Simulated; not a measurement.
System: BN, space group R3m (No. 160).

Starting cell:
```yaml
crystal:
  lattice:
    - [2.49246, 0.00227, -0.23660]
    - [-1.23697, 2.16385, 0.23658]
    - [-0.94660, -0.89822, 3.25939]
  atoms:
    - { symbol: B, position: [0.99116, 0.99149, 0.99404] }
    - { symbol: N, position: [0.65699, 0.32440, 0.99277] }
```

Calculation: optical phonons of an insulator on the approach to the zone centre along x, y and z with the field of polar modes, imaginary frequencies are negative; plane waves with PAW datasets. Level: PBE with D3(BJ), no spin polarisation.

```json
{"setting": "wave cutoff", "value": "420 eV"}
{"setting": "k mesh", "value": "12×12×12"}
{"setting": "occupations", "value": "fixed"}
{"setting": "pressure", "value": "1 GPa"}
```

What does the calculation give for the polar optical modes, transverse and longitudinal, for each direction of approach to the zone centre?

Along x the polar lines lie at 741.8, 1360.9, 1594.1 cm⁻¹; along y the polar lines lie at 741.6, 1361.0, 1594.8 cm⁻¹; along z the polar lines lie at 801.8, 1360.9, 1366.6 cm⁻¹ (lines above 2 % of the strongest).

```csv
at,frequency (cm⁻¹),dipole strength ((D/Å)²/amu)
x,741.8,2.2
x,1360.9,27.7
x,1594.1,27.7
y,741.6,2.2
y,1361.0,27.7
y,1594.8,27.7
z,801.8,2.22
z,1360.9,27.7
z,1366.6,27.6
```

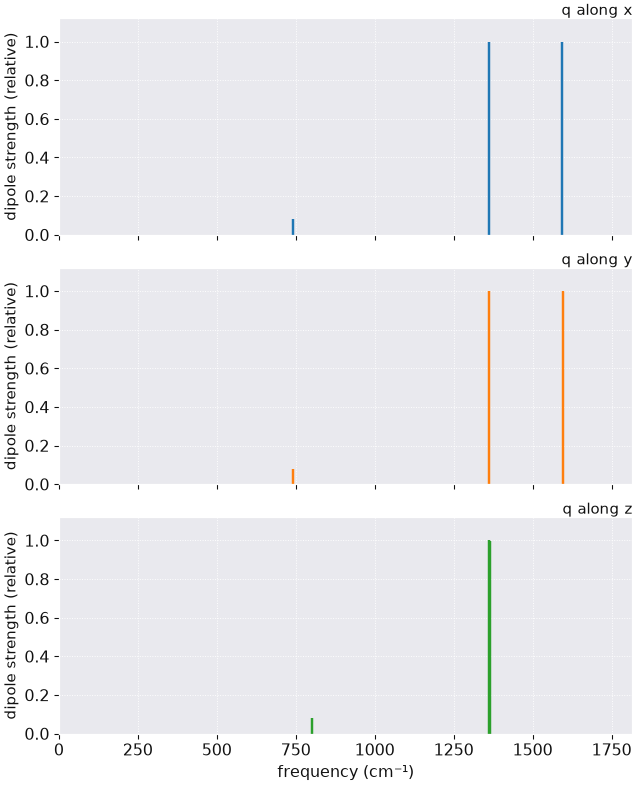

Each panel is scaled to its strongest line.

Keep in mind: symmetry narrowed by fft grid.

Cost: the PBE+D3(BJ) phonon run behind this took 57 s of wall time on one thread of Intel Xeon Platinum 8488C (Sapphire Rapids), with a peak memory of 0.7 GiB. Command: `dft run input.yaml --threads 1 --pin off --max-ram 3072MiB --backend cpu --events-out ev --progress --plain --runs-dir out`. The host was shared with other jobs. The program was a development build.
